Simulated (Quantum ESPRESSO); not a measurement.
# Electronic-structure run, with input and output: P (part 2 of 3)

Continued. System: P (Cmce, 4 atoms in the cell). Method: Kohn-Sham DFT of a periodic cell, vdW-DF3-opt2, PseudoDojo 0.4.1 SR PBE standard, no spin polarisation (Quantum ESPRESSO 7.5); cutoff 598.65 eV, 8×8×6 k-mesh, fermi-dirac of 0.05 eV. The structure derives from a Materials Project entry.

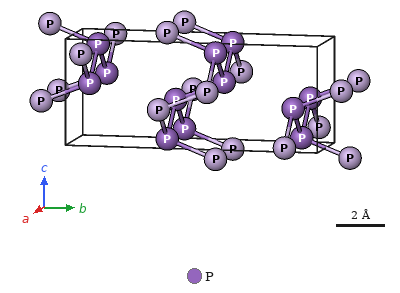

Fig. 1: The structure (ball-and-stick view of the cell 2 times as large as that of the calculation, set on its symmetry axes, seen slightly off an axis; neighbours outside the cell are drawn fainter). An atom can appear more than once, as a periodic image.

Log, continued
```
    -8.1523  -5.7828  -3.3847  -0.4402   0.5606   0.8666   2.7690   3.1321
     4.2559   4.9475   8.0413   8.3818   8.9469   9.8875  11.7266  11.8545

          k = 0.4330 0.0000 0.4188 (  2723 PWs)   bands (ev):

    -7.7539  -6.4238  -2.8436  -1.2255   0.4957   1.0988   2.3348   3.6236
     4.2546   4.3122   8.1918   9.2614   9.7966  10.9329  11.6378  12.4072

          k = 0.4330 0.0000-0.6281 (  2724 PWs)   bands (ev):

    -7.1434  -7.1434  -2.0891  -2.0891   0.7886   0.7886   2.8056   2.8056
     4.3649   4.3649   9.0498   9.0498  10.7203  10.7203  12.1173  12.1173

          k = 0.6495 0.0653 0.0000 (  2729 PWs)   bands (ev):

    -7.3798  -4.7337  -4.5594  -1.8722   0.7317   1.1196   3.0779   3.5663
     3.8370   5.0524   7.3214   7.6999   8.0448   9.0121   9.4050  11.1055

          k = 0.6495 0.0653 0.2094 (  2714 PWs)   bands (ev):

    -7.2530  -5.1509  -4.1534  -1.9984   0.5042   1.1410   2.9323   3.2345
     3.7756   5.0169   7.6807   8.0833   8.4320   8.8684  10.6558  11.1237

          k = 0.6495 0.0653 0.4188 (  2722 PWs)   bands (ev):

    -6.8895  -5.7259  -3.6036  -2.3919   0.3672   1.0825   2.1893   2.9000
     3.8187   4.8131   8.1604   9.0702   9.4607   9.8637  11.3270  12.2586

          k = 0.6495 0.0653-0.6281 (  2718 PWs)   bands (ev):

    -6.3460  -6.3460  -2.9813  -2.9813   0.6540   0.6540   2.3139   2.3139
     4.2432   4.2432   9.5525   9.5525   9.6716   9.6716  12.4150  12.4151

          k = 0.8660 0.1306 0.0000 (  2701 PWs)   bands (ev):

    -6.1645  -6.0889  -3.4864  -3.2793   1.1642   1.2323   3.3907   3.4354
     3.9541   4.3778   7.3234   7.4845   8.1818   8.3505   9.9421  10.1426

          k = 0.8660 0.1306 0.2094 (  2707 PWs)   bands (ev):

    -6.0795  -6.0105  -3.5373  -3.3712   0.9771   1.1110   2.8100   2.9013
     4.3810   4.8249   7.2809   7.6398   9.0370   9.1402   9.9376  10.1040

          k = 0.8660 0.1306 0.4188 (  2714 PWs)   bands (ev):

    -5.8785  -5.8332  -3.6803  -3.6032   0.8213   1.0675   1.9110   2.1909
     4.6588   5.0628   8.1692   8.6493   9.0905   9.5886  10.9785  11.3976

          k = 0.8660 0.1306-0.6281 (  2722 PWs)   bands (ev):

    -5.7427  -5.7427  -3.7636  -3.7636   1.0649   1.0649   1.5647   1.5647
     4.9240   4.9240   8.5616   8.5616  10.2055  10.2055  11.4451  11.4451

          k =-0.6495-0.3264 0.0000 (  2709 PWs)   bands (ev):

    -7.3023  -4.7834  -4.7596  -1.7030   0.7318   1.3567   2.7789   3.3066
     4.2998   4.8497   7.1637   8.1344   8.2352   9.1746   9.5679  10.9765

          k =-0.6495-0.3264 0.2094 (  2716 PWs)   bands (ev):

    -7.1791  -5.2218  -4.2999  -1.8809   0.3819   1.3137   2.7329   3.1421
     4.3117   5.0527   7.5885   8.0397   8.7869   9.0133  10.5167  10.7782

          k =-0.6495-0.3264 0.4188 (  2721 PWs)   bands (ev):

    -6.8285  -5.7394  -3.7293  -2.3817   0.1153   0.9214   2.3220   3.1123
     4.5070   5.2243   7.8752   8.8544   9.3297   9.7035  10.6376  11.9948

          k =-0.6495-0.3264-0.6281 (  2714 PWs)   bands (ev):

    -6.3123  -6.3123  -3.0579  -3.0579   0.3431   0.3431   2.6152   2.6152
     4.9246   4.9246   8.6859   8.6859   9.7221   9.7221  11.8646  11.8647

          k =-0.4330-0.2611 0.0000 (  2714 PWs)   bands (ev):

    -8.2283  -5.6605  -3.6045   0.0306   0.7874   0.8284   2.2667   3.0491
     4.4967   5.7423   7.1918   8.3505   9.5244   9.7631  10.8793  11.5848

          k =-0.4330-0.2611 0.2094 (  2723 PWs)   bands (ev):

    -8.0933  -5.8810  -3.4471  -0.4656   0.4624   1.1268   2.5808   3.1394
     4.5333   5.3779   7.6515   8.7098   8.9322  10.1482  11.1629  11.9544

          k =-0.4330-0.2611 0.4188 (  2732 PWs)   bands (ev):

    -7.7040  -6.4409  -2.9858  -1.3546   0.3391   1.0703   2.7164   3.8175
     4.4926   4.8182   8.4012   8.8013   9.4942  10.5247  11.2587  12.2743

          k =-0.4330-0.2611-0.6281 (  2732 PWs)   bands (ev):

    -7.1147  -7.1147  -2.2585  -2.2585   0.6280   0.6280   3.3277   3.3277
     4.6764   4.6764   9.0243   9.0243   9.9333   9.9333  11.8524  11.8524

          k =-0.2165-0.1958 0.0000 (  2720 PWs)   bands (ev):

    -8.8082  -6.1815  -3.0792   0.3155   1.3780   1.8074   1.9342   3.4371
     4.2399   5.9601   7.6130   8.7362   9.1485  10.0613  11.2640  11.6052

          k =-0.2165-0.1958 0.2094 (  2725 PWs)   bands (ev):

    -8.6686  -6.3890  -3.0613  -0.1771   1.4100   1.6928   2.7820   3.1962
     4.8195   5.1873   8.1974   8.8753   9.2301   9.9443  10.5247  11.7194

          k =-0.2165-0.1958 0.4188 (  2727 PWs)   bands (ev):

    -8.2649  -6.9518  -2.8016  -1.2044   1.6979   2.1469   2.7379   3.9151
     4.2004   5.3760   8.9353   9.1866   9.4527   9.7995   9.9669  11.3308

          k =-0.2165-0.1958-0.6281 (  2736 PWs)   bands (ev):

    -7.6514  -7.6514  -2.1557  -2.1557   2.1806   2.1806   2.9660   2.9660
     5.1596   5.1596   8.9318   8.9318   9.9670   9.9670  10.6361  10.6361

          k = 0.0000-0.1306 0.0000 (  2738 PWs)   bands (ev):

    -9.0159  -6.3246  -2.9981   0.0844   1.7706   1.8485   2.6973   4.0413
     4.2238   5.7497   7.4403   7.7743   8.7424   9.6037  12.2225  13.0158

          k = 0.0000-0.1306 0.2094 (  2728 PWs)   bands (ev):

    -8.8745  -6.5418  -3.0050  -0.2467   1.4998   2.4651   2.8015   4.1423
     4.8091   4.8846   7.8406   8.4168   8.5007   9.4689  11.5195  12.0792

          k = 0.0000-0.1306 0.4188 (  2736 PWs)   bands (ev):

    -8.4652  -7.1244  -2.7739  -1.1951   1.8118   3.0920   3.5852   3.7825
     3.8872   5.7213   8.0416   8.1828   9.3869   9.7478  10.4791  11.6185

          k = 0.0000-0.1306-0.6281 (  2736 PWs)   bands (ev):

    -7.8410  -7.8410  -2.1385  -2.1385   2.5740   2.5740   3.4956   3.4956
     5.1174   5.1174   8.2319   8.2319   9.7135   9.7135  10.9947  10.9947

          k = 0.8660 0.0000 0.0000 (  2711 PWs)   bands (ev):

    -6.1793  -6.0721  -3.5290  -3.2358   1.1479   1.2445   3.3842   3.4483
     3.8725   4.4735   7.2858   7.4661   8.2307   8.3773   9.9033  10.0941

          k = 0.8660 0.0000 0.2094 (  2701 PWs)   bands (ev):

    -6.0930  -5.9953  -3.5720  -3.3369   0.9537   1.1441   2.7776   2.9008
     4.3234   4.9605   7.1627   7.6468   8.9822   9.2129   9.9800  10.1529

          k = 0.8660 0.0000 0.4188 (  2719 PWs)   bands (ev):

    -5.8876  -5.8234  -3.6966  -3.5875   0.7779   1.1268   1.8580   2.2483
     4.5666   5.1243   8.0972   8.7489   9.0279   9.7349  11.0054  11.5134

          k = 0.8660 0.0000-0.6281 (  2722 PWs)   bands (ev):

    -5.7427  -5.7427  -3.7633  -3.7633   1.0208   1.0208   1.6280   1.6280
     4.8659   4.8659   8.7117   8.7117  10.2020  10.2020  11.2170  11.2171

          k = 1.0825 0.0653 0.0000 (  2703 PWs)   bands (ev):

    -7.2674  -4.8427  -4.8030  -1.6296   0.7274   1.4747   2.6437   3.2005
     4.4797   4.7982   7.4234   7.9690   8.1894   9.1160   9.6531  11.2304

          k = 1.0825 0.0653 0.2094 (  2714 PWs)   bands (ev):

    -7.1461  -5.2547  -4.3569  -1.8307   0.3466   1.3515   2.6974   3.0774
     4.6553   4.9734   7.4670   8.2073   8.8406   8.8618  10.6043  10.8740

          k = 1.0825 0.0653 0.4188 (  2717 PWs)   bands (ev):

    -6.8015  -5.7465  -3.7802  -2.3776   0.0343   0.8348   2.4218   3.1789
     4.9191   5.2807   7.5594   9.0594   9.3618   9.6152  10.4677  11.3729

          k = 1.0825 0.0653-0.6281 (  2734 PWs)   bands (ev):

    -6.2980  -6.2980  -3.0897  -3.0897   0.2360   0.2360   2.7473   2.7473
     5.2009   5.2009   8.4464   8.4464   9.7394   9.7394  11.3558  11.3558

          k =-0.4330-0.3917 0.0000 (  2711 PWs)   bands (ev):

    -8.1813  -5.7716  -3.6073   0.0899   0.7691   1.0554   2.0139   2.8954
     4.9084   5.8537   7.1783   8.0088   9.6941   9.9513  11.0961  11.6751

          k =-0.4330-0.3917 0.2094 (  2725 PWs)   bands (ev):

    -8.0483  -5.9550  -3.4848  -0.4698   0.3937   1.2587   2.6105   3.0046
     4.8783   5.6005   7.6181   8.3626   9.1305  10.2704  10.9501  11.8043

          k =-0.4330-0.3917 0.4188 (  2723 PWs)   bands (ev):

    -7.6663  -6.4560  -3.0777  -1.4426   0.2494   1.0336   3.0508   3.8255
     4.8403   5.1588   8.2713   8.7797   9.2628  10.0991  11.1517  11.6077

          k =-0.4330-0.3917-0.6281 (  2720 PWs)   bands (ev):

    -7.0938  -7.0938  -2.3723  -2.3723   0.5447   0.5447   3.6451   3.6451
     5.0020   5.0020   8.7313   8.7313   9.6859   9.6859  11.5665  11.5665

          k =-0.2165-0.3264 0.0000 (  2712 PWs)   bands (ev):

    -8.7576  -6.3028  -3.0555   0.5427   1.2639   1.6961   1.7713   3.4119
     4.6587   6.3380   7.4969   8.6518   9.0684  10.1004  11.3283  11.8712

          k =-0.2165-0.3264 0.2094 (  2722 PWs)   bands (ev):

    -8.6201  -6.4726  -3.0973  -0.2291   1.3696   1.8581   2.6681   3.2403
     5.0646   5.6549   7.9643   8.7746   9.1834   9.9783  10.6713  11.2992

          k =-0.2165-0.3264 0.4188 (  2730 PWs)   bands (ev):

    -8.2239  -6.9696  -2.9331  -1.3768   1.6526   2.5004   2.8461   3.9599
     4.6270   5.5015   8.6980   9.2380   9.3957   9.5599  10.0082  10.5634

          k =-0.2165-0.3264-0.6281 (  2736 PWs)   bands (ev):

    -7.6287  -7.6287  -2.3366  -2.3366   2.1453   2.1453   3.5202   3.5202
     5.1714   5.1714   9.0173   9.0173   9.6008   9.6008  10.2444  10.2444

          k = 0.0000-0.2611 0.0000 (  2712 PWs)   bands (ev):

    -8.9703  -6.4368  -2.9691   0.2702   1.5638   1.6739   2.6621   4.2808
     4.3347   6.1796   7.4991   7.6826   8.8291   9.5637  11.6852  12.3301

          k = 0.0000-0.2611 0.2094 (  2731 PWs)   bands (ev):

    -8.8308  -6.6184  -3.0430  -0.2681   1.5323   2.4535   2.7687   4.1873
     4.9457   5.3613   7.7951   8.2579   8.5543   9.4585  11.5020  11.6303

          k = 0.0000-0.2611 0.4188 (  2735 PWs)   bands (ev):

    -8.4281  -7.1403  -2.9116  -1.3691   2.2055   3.0669   3.6427   3.9044
     4.1927   5.7332   8.0592   8.1221   9.3102   9.4304  10.5865  10.9244

          k = 0.0000-0.2611-0.6281 (  2740 PWs)   bands (ev):

    -7.8202  -7.8202  -2.3253  -2.3253   3.0811   3.0811   3.4867   3.4867
     5.0577   5.0577   8.2378   8.2378   9.7990   9.7990  10.2536  10.2536

          k = 1.2991 0.0000 0.0000 (  2716 PWs)   bands (ev):

    -8.1608  -5.8179  -3.6084   0.1198   0.7541   1.1936   1.8612   2.8396
     5.1238   5.8938   7.4264   7.5144   9.7241  10.0307  11.2014  11.9660

          k = 1.2991 0.0000 0.2094 (  2729 PWs)   bands (ev):

    -8.0288  -5.9868  -3.4990  -0.4678   0.3598   1.3061   2.7087   2.8680
     5.0834   5.6549   7.7768   7.9739   9.2276  10.2928  11.2035  11.3969

          k = 1.2991 0.0000 0.4188 (  2717 PWs)   bands (ev):

    -7.6500  -6.4630  -3.1139  -1.4785   0.2146   1.0195   3.2150   3.7906
     5.0930   5.2373   8.1058   8.8926   9.1423   9.9544  11.1263  11.2675

          k = 1.2991 0.0000-0.6281 (  2706 PWs)   bands (ev):

    -7.0851  -7.0851  -2.4181  -2.4181   0.5147   0.5147   3.7633   3.7633
     5.1823   5.1823   8.5029   8.5029   9.6802   9.6802  11.4061  11.4061

          k =-0.2165-0.4570 0.0000 (  2704 PWs)   bands (ev):

    -8.7195  -6.3893  -3.0384   0.7955   1.1917   1.4179   1.7337   3.4149
     5.1519   6.5994   7.1377   8.5387   9.0203  10.1230  11.4206  12.1572

          k =-0.2165-0.4570 0.2094 (  2720 PWs)   bands (ev):

    -8.5835  -6.5344  -3.1169  -0.2820   1.3374   2.0874   2.4867   3.2588
     5.4246   5.9577   7.6625   8.6119   9.1559   9.9950  10.7914  11.0968

          k =-0.2165-0.4570 0.4188 (  2730 PWs)   bands (ev):

    -8.1933  -6.9844  -3.0158  -1.4943   1.6232   2.6157   3.1777   3.7952
     5.0362   5.6637   8.3810   9.2108   9.3314   9.4881  10.0182  10.0895

          k =-0.2165-0.4570-0.6281 (  2734 PWs)   bands (ev):

    -7.6123  -7.6123  -2.4547  -2.4547   2.1264   2.1264   3.9713   3.9713
     5.1534   5.1534   9.0054   9.0054   9.1860   9.1860  10.2024  10.2024

          k = 0.0000-0.3917 0.0000 (  2706 PWs)   bands (ev):

    -8.9215  -6.5498  -2.9391   0.5320   1.3790   1.3885   2.6291   4.3358
     4.8467   6.6288   7.2028   7.6071   8.8941   9.5259  11.4847  12.4384

          k = 0.0000-0.3917 0.2094 (  2715 PWs)   bands (ev):

    -8.7840  -6.6986  -3.0706  -0.3322   1.6842   2.3389   2.7377   4.2303
     5.2869   5.8441   7.7040   7.8845   8.5788   9.4514  10.9966  11.7420

          k = 0.0000-0.3917 0.4188 (  2734 PWs)   bands (ev):

    -8.3888  -7.1590  -3.0306  -1.5369   2.7128   3.0431   3.4914   3.9203
     4.7686   5.7978   7.9674   8.1086   8.8212   9.4785  10.1658  10.6967

          k = 0.0000-0.3917-0.6281 (  2738 PWs)   bands (ev):

    -7.7989  -7.7989  -2.4939  -2.4939   3.4778   3.4778   3.6831   3.6831
     4.9328   4.9328   8.2220   8.2220   9.5822   9.5822   9.8888   9.8888

          k =-1.7321 0.0000 0.0000 (  2708 PWs)   bands (ev):

    -8.9003  -6.5969  -2.9264   0.7210   1.1833   1.3073   2.6160   4.3581
     5.1972   6.8267   6.8828   7.5802   8.9142   9.5108  11.8616  12.3658

          k =-1.7321 0.0000 0.2094 (  2718 PWs)   bands (ev):

    -8.7637  -6.7330  -3.0794  -0.3677   1.8106   2.2279   2.7254   4.2476
     5.5630   6.0115   7.5170   7.7714   8.5758   9.4493  10.8102  11.7887

          k =-1.7321 0.0000 0.4188 (  2728 PWs)   bands (ev):

    -8.3717  -7.1677  -3.0753  -1.6045   3.0335   3.1509   3.1998   3.9265
     5.0482   5.8496   7.8470   8.1470   8.6020   9.4997   9.8414  10.7434

          k =-1.7321 0.0000-0.6281 (  2732 PWs)   bands (ev):

    -7.7900  -7.7900  -2.5595  -2.5595   3.4742   3.4742   4.0150   4.0150
     4.8136   4.8136   8.1983   8.1983   9.3181   9.3181   9.9273   9.9273

     the Fermi energy is     6.8541 ev

!    total energy              =     -55.46681215 Ry
     estimated scf accuracy    <          1.8E-10 Ry
     smearing contrib. (-TS)   =      -0.00003759 Ry
     internal energy E=F+TS    =     -55.46677456 Ry

     The total energy is F=E-TS. E is the sum of the following terms:
     one-electron contribution =       3.19025869 Ry
     hartree contribution      =       7.26922085 Ry
     xc contribution           =     -16.44785631 Ry
     ewald contribution        =     -49.47839779 Ry

     convergence has been achieved in   9 iterations

     Forces acting on atoms (cartesian axes, Ry/au):

     atom    1 type  1   force =    -0.00000000    0.01324106   -0.01733477
     atom    2 type  1   force =    -0.00000000   -0.01324106    0.01733477
     atom    3 type  1   force =    -0.00000000   -0.01324106   -0.01733477
     atom    4 type  1   force =     0.00000000    0.01324106    0.01733477

     Total force =     0.043627     Total SCF correction =     0.000028

     Computing stress (Cartesian axis) and pressure

          total   stress  (Ry/bohr**3)                   (kbar)     P=       13.29
   0.00010199   0.00000000   0.00000000           15.00        0.00        0.00
  -0.00000000   0.00007243   0.00000000           -0.00       10.65        0.00
   0.00000000   0.00000000   0.00009662            0.00        0.00       14.21

=------------------------------------------------------------------------------=
   JOB DONE.
=------------------------------------------------------------------------------=
```

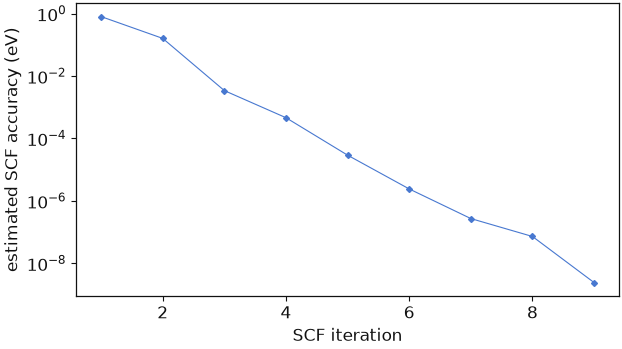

Fig. 2: Convergence of the self-consistent field: estimated SCF accuracy against the iteration. The field takes 9 iterations in all.

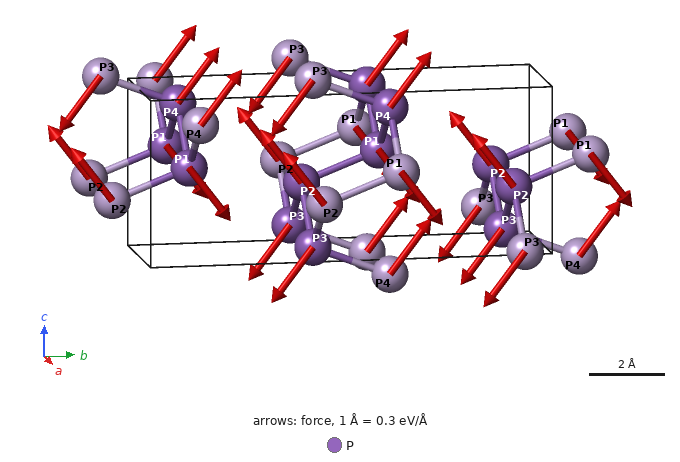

Fig. 3: Forces on the atoms as red arrows (ball-and-stick view of the cell 2 times as large as that of the calculation, set on its symmetry axes, seen slightly off an axis; neighbours outside the cell are drawn fainter; atoms are numbered from 1 in the order of the input). The largest act on all 4 P atoms (0.56 eV/Å). The geometry is not a stationary point of this energy.

The run was set up as follows.

Input file
```
&CONTROL
  calculation = 'scf'
  prefix = 'pwscf'
  outdir = './tmp'
  pseudo_dir = './pseudo'
  tprnfor = .true.
  tstress = .true.
  disk_io = 'low'
/
&SYSTEM
  ibrav = 0
  A = 5.70803773
  nat = 4
  ntyp = 1
  ecutwfc = 44
  nbnd = 16
  input_dft = 'vdw-df3-opt2'
  occupations = 'smearing'
  smearing = 'fd'
  degauss = 0.00367493
/
&ELECTRONS
  conv_thr = 8d-10
  electron_maxstep = 120
  mixing_beta = 0.5
/
ATOMIC_SPECIES
P     30.9738 P.upf
CELL_PARAMETERS alat
   0.2886706784   -0.9574284515    0.0000000000
   0.2886706784    0.9574284515    0.0000000000
   0.0000000000    0.0000000000    0.7960065797
ATOMIC_POSITIONS alat
P      0.2886706784   -0.7738762623    0.4687007495
P      0.2886706784    0.7738762623    0.3273058301
P      0.2886706784   -0.1835521892    0.0706974597
P      0.2886706784    0.1835521892    0.7253091200
K_POINTS automatic
8 8 6 0 0 0
```

File bands.in
```
&CONTROL
  calculation = 'bands'
  prefix = 'pwscf'
  outdir = './tmp'
  pseudo_dir = './pseudo'
  disk_io = 'low'
  verbosity = 'high'
/
&SYSTEM
  ibrav = 0
  A = 5.70803773
  nat = 4
  ntyp = 1
  ecutwfc = 44
  nbnd = 16
  input_dft = 'vdw-df3-opt2'
  occupations = 'smearing'
  smearing = 'fd'
  degauss = 0.00367493
/
&ELECTRONS
  conv_thr = 1d-08
  electron_maxstep = 120
  mixing_beta = 0.5
  diago_full_acc = .true.
/
ATOMIC_SPECIES
P     30.9738 P.upf
CELL_PARAMETERS alat
   0.2886706784   -0.9574284515    0.0000000000
   0.2886706784    0.9574284515    0.0000000000
   0.0000000000    0.0000000000    0.7960065797
ATOMIC_POSITIONS alat
P      0.2886706784   -0.7738762623    0.4687007495
P      0.2886706784    0.7738762623    0.3273058301
P      0.2886706784   -0.1835521892    0.0706974597
P      0.2886706784    0.1835521892    0.7253091200
K_POINTS crystal
60
 0.0000000000  0.0000000000  0.0000000000 1
 0.0454544179  0.0454544179  0.0000000000 1
 0.0909088358  0.0909088358  0.0000000000 1
 0.1363632536  0.1363632536  0.0000000000 1
 0.1818176715  0.1818176715  0.0000000000 1
 0.2272720894  0.2272720894  0.0000000000 1
 0.2727265073  0.2727265073  0.0000000000 1
 0.0000000000  0.5000000000  0.0000000000 1
 0.0000000000  0.5000000000  0.1250000000 1
 0.0000000000  0.5000000000  0.2500000000 1
 0.0000000000  0.5000000000  0.3750000000 1
 0.0000000000  0.5000000000  0.5000000000 1
 0.2727265073  0.2727265073  0.5000000000 1
 0.2337655777  0.2337655777  0.5000000000 1
 0.1948046481  0.1948046481  0.5000000000 1
 0.1558437184  0.1558437184  0.5000000000 1
 0.1168827888  0.1168827888  0.5000000000 1
 0.0779218592  0.0779218592  0.5000000000 1
 0.0389609296  0.0389609296  0.5000000000 1
 0.0000000000  0.0000000000  0.5000000000 1
 0.0000000000  0.0000000000  0.4000000000 1
 0.0000000000  0.0000000000  0.3000000000 1
 0.0000000000  0.0000000000  0.2000000000 1
 0.0000000000  0.0000000000  0.1000000000 1
 0.0000000000  0.0000000000  0.0000000000 1
-0.1250000000  0.1250000000  0.0000000000 1
-0.2500000000  0.2500000000  0.0000000000 1
-0.3750000000  0.3750000000  0.0000000000 1
-0.5000000000  0.5000000000  0.0000000000 1
-0.4675323582  0.5324676418  0.0000000000 1
-0.4350647164  0.5649352836  0.0000000000 1
-0.4025970745  0.5974029255  0.0000000000 1
-0.3701294327  0.6298705673  0.0000000000 1
-0.3376617909  0.6623382091  0.0000000000 1
-0.3051941491  0.6948058509  0.0000000000 1
-0.2727265073  0.7272734927  0.0000000000 1
-0.2727265073  0.7272734927  0.1000000000 1
-0.2727265073  0.7272734927  0.2000000000 1
-0.2727265073  0.7272734927  0.3000000000 1
-0.2727265073  0.7272734927  0.4000000000 1
-0.2727265073  0.7272734927  0.5000000000 1
-0.3051941491  0.6948058509  0.5000000000 1
-0.3376617909  0.6623382091  0.5000000000 1
-0.3701294327  0.6298705673  0.5000000000 1
-0.4025970745  0.5974029255  0.5000000000 1
-0.4350647164  0.5649352836  0.5000000000 1
-0.4675323582  0.5324676418  0.5000000000 1
-0.5000000000  0.5000000000  0.5000000000 1
-0.5000000000  0.5000000000  0.4166666667 1
-0.5000000000  0.5000000000  0.3333333333 1
-0.5000000000  0.5000000000  0.2500000000 1
-0.5000000000  0.5000000000  0.1666666667 1
-0.5000000000  0.5000000000  0.0833333333 1
-0.5000000000  0.5000000000  0.0000000000 1
 0.0000000000  0.0000000000  0.5000000000 1
-0.1000000000  0.1000000000  0.5000000000 1
-0.2000000000  0.2000000000  0.5000000000 1
-0.3000000000  0.3000000000  0.5000000000 1
-0.4000000000  0.4000000000  0.5000000000 1
-0.5000000000  0.5000000000  0.5000000000 1
```

Cost: the vdW-DF3-opt2 band structure behind this (4 atoms in its input) took 3.7 min of wall time on one thread of Intel Xeon Platinum 8581C (Emerald Rapids). The host was shared with other jobs.
